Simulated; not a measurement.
## Electronic structure of PbS in real space

```
Pb S
1.0
    -4.16802    0.00000    0.00000
     0.00000    7.22551    0.00000
     0.00000    0.00000   -7.65943
Pb S
4 4
Direct
  0.50000 0.50103 0.98673
  0.00000 0.00103 0.98673
  0.50000 0.49897 0.48673
  0.00000 0.99897 0.48673
  0.50000 0.16715 0.19247
  0.00000 0.66715 0.19247
  0.50000 0.83285 0.69247
  0.00000 0.33285 0.69247
```

Space group Cmc2₁; a cell that goes back to a database of computed crystals (as listed there, or changed since), not necessarily the ambient phase.

Method: Kohn-Sham DFT of a periodic cell, PBE, built-in PAW.

Core electrons are frozen (PAW), and the valence fields are smoothed inside the atomic spheres.

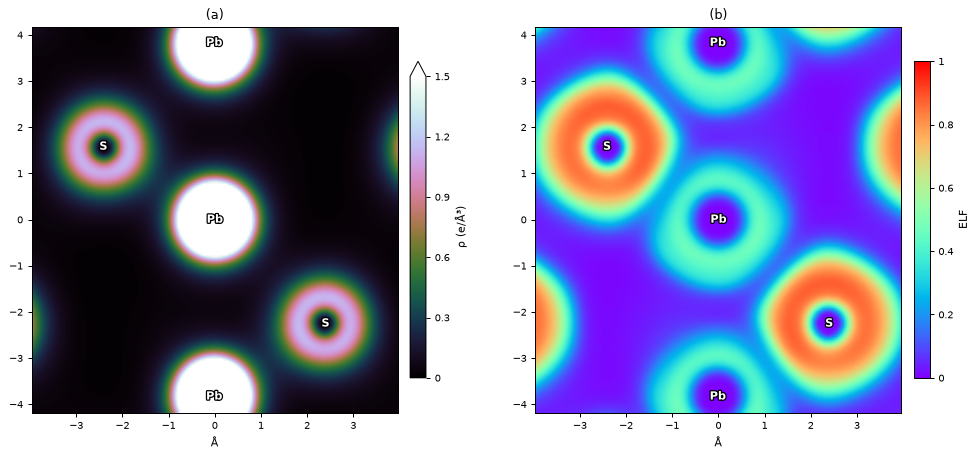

Figure 1. (a) valence charge density (pseudo); (b) ELF on the (100) plane of the conventional cell.

Q: Interpret the plot.

A: The plane passes through Pb and S nuclei. Pb–S (2.88 Å): ρ is about 0.26 e/Å³ halfway; the ELF peaks at about 0.85 in the valence shell of S, 0.8 Å from its nucleus, and drops to about 0.25 between the two atoms. Between the atoms the lowest density in this plane is 0.01 e/Å³. The ELF also peaks beside S, away from the bonds: lone-pair regions.

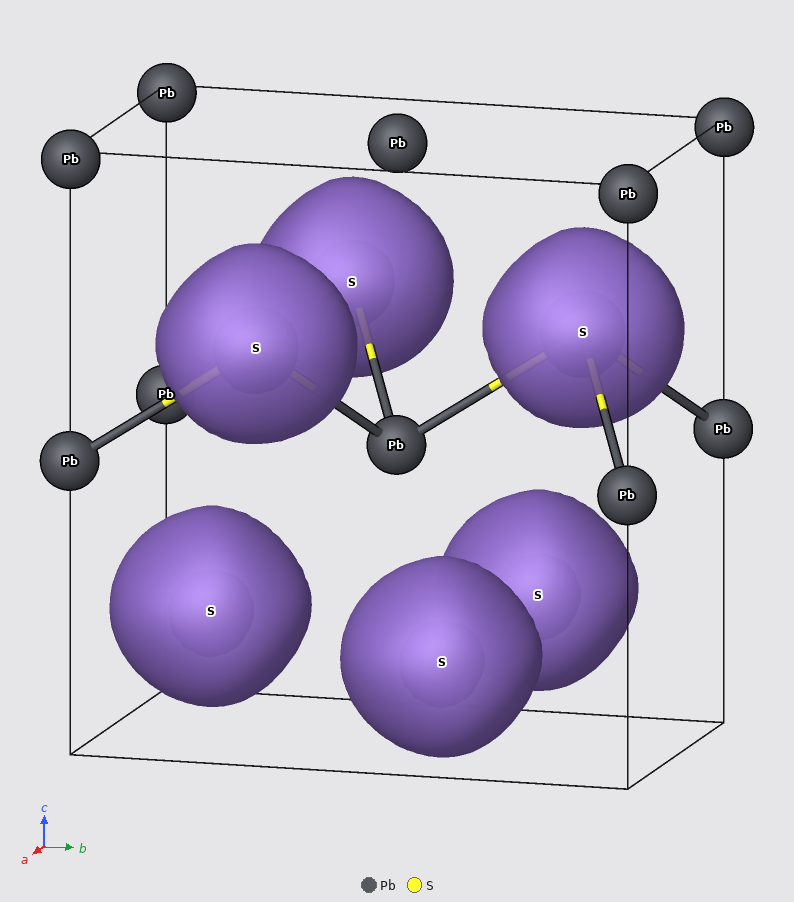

Figure 2. Isosurface of the ELF at 0.7 (purple), seen slightly off an axis. Only the valence region is drawn (cores and ρ < 0.01 e/Å³ removed). Sticks mark near contacts.

Q: What do the ELF domains correspond to?

A: The surface consists of four regions wrapped around S (the valence shell of each), counted in one cell of 8 atoms. Any copies at cell faces, edges or corners count once.

Q: Metal or insulator at this level of theory?

A: It is gapped, with a Kohn–Sham gap of 0.69 eV on the k-point mesh, an upper bound to the gap of this method.

Timing: the PBE single point behind this (4 atoms in its input) took 9.8 s on 2 threads of Arm Neoverse V1, with a peak memory of 0.43 GiB. Command: `dft run input.yaml --threads 2 --pin off --max-ram 5120MiB --backend cpu --events-out ev --progress --plain --runs-dir out`. The host was shared, and the program was a development build.
